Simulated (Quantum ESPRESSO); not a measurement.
**A series of single points on InAgSe₂**

System: InAgSe₂ (I-42d, 8 atoms in the cell).
Method: Kohn-Sham DFT of a periodic cell, PBE, SSSP 1.3 efficiency PBE, no spin polarisation (Quantum ESPRESSO 7.5).

The 6 runs differ only in the geometry, by an even scaling of the cell at fixed fractional positions. The structure derives from an entry of the Crystallography Open Database.

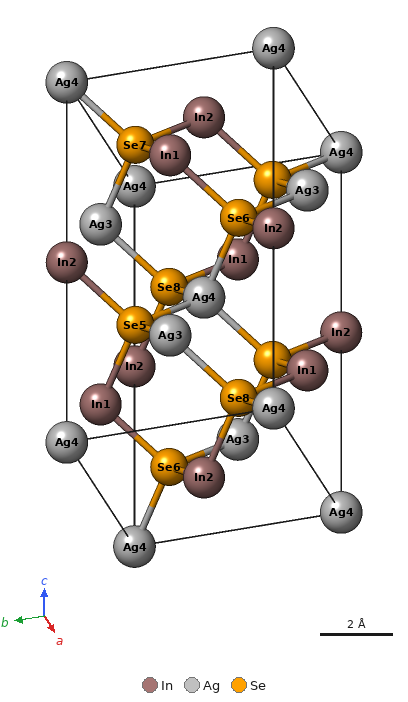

Figure 1. The structure of run 4 (ball-and-stick view of the cell 2 times as large as that of the calculation, set on its symmetry axes, seen at an oblique angle; atoms are numbered from 1 in the order of the input).

**Input file of run 4**
```
&CONTROL
  calculation = 'scf'
  prefix = 'pwscf'
  outdir = './tmp'
  pseudo_dir = './pseudo'
  tprnfor = .true.
  tstress = .true.
  disk_io = 'low'
/
&SYSTEM
  ibrav = 0
  nat = 8
  ntyp = 3
  ecutwfc = 60
  ecutrho = 440
  nbnd = 57
  occupations = 'smearing'
  smearing = 'fd'
  degauss = 0.00367493
/
&ELECTRONS
  conv_thr = 1.6d-09
  electron_maxstep = 120
  mixing_beta = 0.5
/
ATOMIC_SPECIES
In   114.8180 In.pbe-dn-rrkjus_psl.0.2.2.UPF
Ag   107.8682 Ag_ONCV_PBE-1.0.oncvpsp.upf
Se    78.9710 Se_pbe_v1.uspp.F.UPF
CELL_PARAMETERS angstrom
  -3.0450000000    3.0450000000    5.8350000000
   3.0450000000   -3.0450000000    5.8350000000
   3.0450000000    3.0450000000   -5.8350000000
ATOMIC_POSITIONS crystal
In     0.2500000000    0.7500000000    0.5000000000
In     0.5000000000    0.5000000000    0.0000000000
Ag     0.7500000000    0.2500000000    0.5000000000
Ag     0.0000000000    0.0000000000    0.0000000000
Se     0.1250000000    0.6250000000    0.0000000000
Se     0.8750000000    0.8750000000    0.5000000000
Se     0.6250000000    0.1250000000    0.0000000000
Se     0.3750000000    0.3750000000    0.5000000000
K_POINTS automatic
6 6 6 0 0 0
```

**File pp_density.in of run 4**
```
&INPUTPP
  prefix = 'pwscf'
  outdir = './tmp'
  filplot = 'density.dat'
  plot_num = 0
/
&PLOT
  nfile = 1
  filepp(1) = 'density.dat'
  iflag = 3
  output_format = 6
  fileout = 'density.cube'
/
```

**File pp_potential.in of run 4**
```
&INPUTPP
  prefix = 'pwscf'
  outdir = './tmp'
  filplot = 'potential.dat'
  plot_num = 11
/
&PLOT
  nfile = 1
  filepp(1) = 'potential.dat'
  iflag = 3
  output_format = 6
  fileout = 'potential.cube'
/
```

Command:
```bash
OMP_NUM_THREADS=1 mpirun -n 2 pw.x -nk 2 -in pw.in > pw.out
OMP_NUM_THREADS=1 mpirun -n 1 pp.x -in pp_density.in > pp_density.out
OMP_NUM_THREADS=1 mpirun -n 1 pp.x -in pp_potential.in > pp_potential.out
```

Run 5 has the same physical settings and fractional positions; its lattice vectors (Å) are:
```
  -3.065166    3.065166    5.873644
   3.065166   -3.065166    5.873644
   3.065166    3.065166   -5.873644
```

**Results, with one run withheld**

```csv
run,volume per atom (Å³),"free energy per atom, from the lowest run given (meV)",pressure (GPa),gap on the mesh (eV)
1,25.428,74.41,8.07,0.07
2,25.969,49.86,6.39,0.00
3,26.510,30.68,4.89,0.00
4,27.051,16.31,3.55,0.00
5,27.592,?,?,?
6,28.133,0.00,1.27,0.00
```

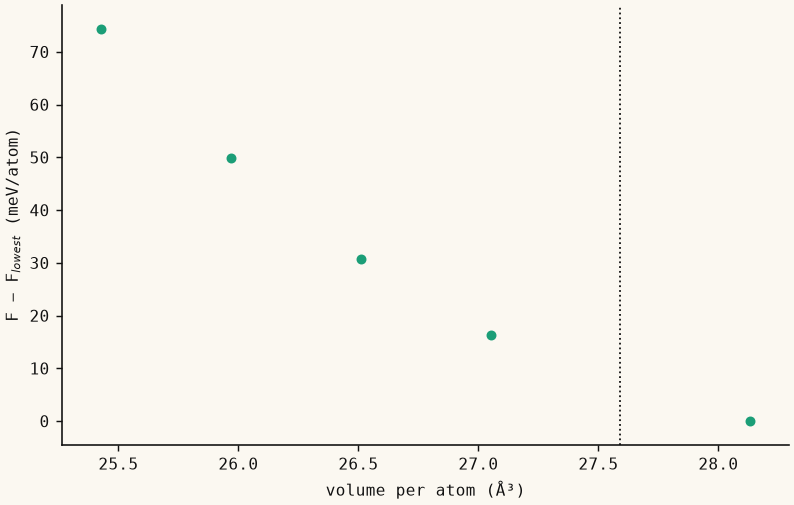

Figure 2. Free energy per atom of the runs given; the dotted line marks run 5.

What should run 5 give?

A cubic polynomial in V^(−2/3) (the Birch–Murnaghan form), fitted to the 5 runs given, misses them by under 0.01 meV per atom. With x = V^(−2/3) − 0.11225 Å⁻², it reads F = 28.263 + 10496 x + 9.0107e+05 x² + 3.4736e+06 x³ (meV per atom). At run 5 it gives 6.23 meV per atom, and the run itself gives 6.23. The slope of the fit gives a pressure −dF/dV of 2.39 GPa there, and the run prints 2.35 GPa. The fit has no minimum inside this range. The gap on the mesh lies between 0.00 eV (run 2) and 0.07 eV (run 1); run 5 has 0.00 eV. These are gaps of this functional on this mesh, which can miss the band edges; they aren't the measured gap.

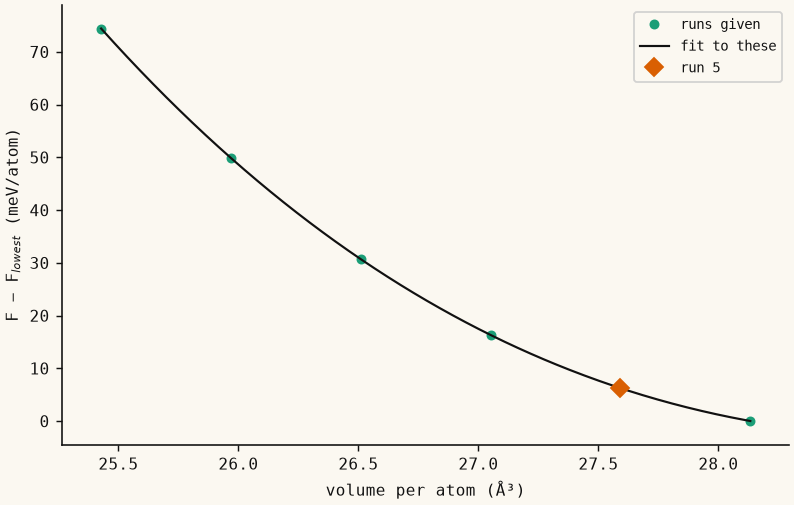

Figure 3. The fit and the withheld run.

**Some lines of the output (run 5)**
```
[...]
     number of k points=    30  Fermi-Dirac smearing, width (Ry)=  0.0037
     total energy              =   -1038.81769342 Ry
     total energy              =   -1038.95479737 Ry
     total energy              =   -1038.99302022 Ry
     total energy              =   -1038.99464051 Ry
     total energy              =   -1038.99490774 Ry
     total energy              =   -1038.99492142 Ry
     total energy              =   -1038.99492390 Ry
     total energy              =   -1038.99492408 Ry
     the Fermi energy is     6.7430 ev
!    total energy              =   -1038.99492409 Ry
     The total energy is F=E-TS. E is the sum of the following terms:
     Computing stress (Cartesian axis) and pressure
          total   stress  (Ry/bohr**3)                   (kbar)     P=       23.47
```

Run times: 6 timed runs behind this (PBE single point; inputs of 8 atoms) needed 6.5 to 6.8 min of wall time each (median 6.7 min), on 2 MPI ranks of Arm Neoverse V1. The hosts were shared with other jobs, which can slow a run.
